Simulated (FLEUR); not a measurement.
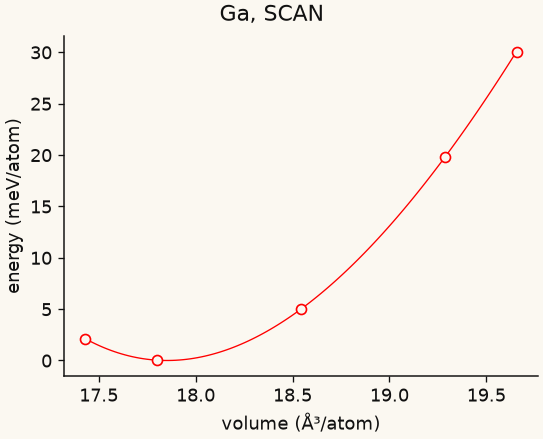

Plotted: energy against volume for Ga, space group C2/c (No. 15).

Cell as given: a = 4.257 Å, b = 4.257 Å, c = 3.332 Å, α = 90.66°, β = 90.66°, γ = 142.09°; 2 atoms.

How it was computed, with FLEUR MaX-R8.1 (later development tree): all-electron LAPW DFT, no spin polarisation; energies at scaled volumes of the given cell, shape and fractions fixed, counted from the fit's minimum, third-order Birch-Murnaghan fit. Level: SCAN.

k mesh 10×10×8; occupations Fermi–Dirac; smearing width 0.05 eV; potentials all electron; program settings basis FLAPW, kmax 4.3 1/bohr.

Tabulate the plotted points.

| volume (Å³/atom) | energy (meV/atom) |
| --- | --- |
| 17.43 | 2.12 |
| 17.80 | 0.03 |
| 18.54 | 5.00 |
| 19.28 | 19.76 |
| 19.66 | 30.07 |

Note: the atomic fractions, and in a volume scan the shape, are frozen while scaling, which makes layered, chain and framework solids too stiff.
